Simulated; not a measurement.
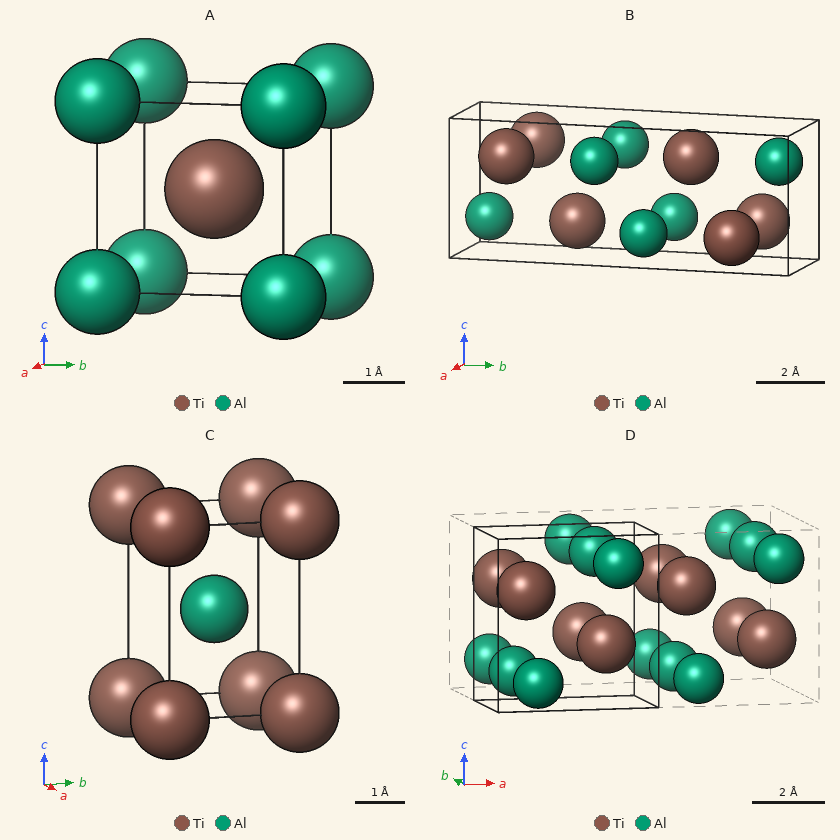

Four structures of TiAl, each relaxed to rest (conventional cells in solid outline, small ones repeated, each panel with its own scale). Method: DFT PBE, scalar-relativistic, plane waves, PAW, without spin polarisation.

### Give the type and space group of each panel.

A: caesium chloride (CsCl, B2) type, Pm-3m; B: 8 atoms a cell on a base-centred orthorhombic lattice, Cmcm; C: CuAu (L1₀) type, P4/mmm; D: 4 atoms a cell on a primitive orthorhombic lattice, Pmma.

### Rank them by energy, lowest first.

C, then D (+44 meV/atom), B (+53 meV/atom) and A (+142 meV/atom), energies at zero smearing.

### Collect the results in a table.

| panel | structure | E − E(lowest) (meV/atom) | volume (Å³/atom) | gap (eV) |
| --- | --- | --- | --- | --- |
| C | P4/mmm | 0 | 16.2 | metal |
| D | Pmma | 44 | 16.2 | metal |
| B | Cmcm | 53 | 16.6 | metal |
| A | Pm-3m | 142 | 16.2 | metal |

Some of these may be structure types tried for this composition rather than known phases, and the most stable form need not be among them. Gaps are taken on the k-mesh, the band path or extra points of each run.

Wall-clock times: PBE cell relaxation (3 runs, 2 to 4 atoms), 3.4 to 92 s each on 1 to 8 threads; PBE single point (4 atoms), 83 s on one thread. They ran on various Arm Neoverse and Intel Xeon processors. This isn't a like-for-like benchmark. The hosts were shared, so the times are rough. The program was a development build.
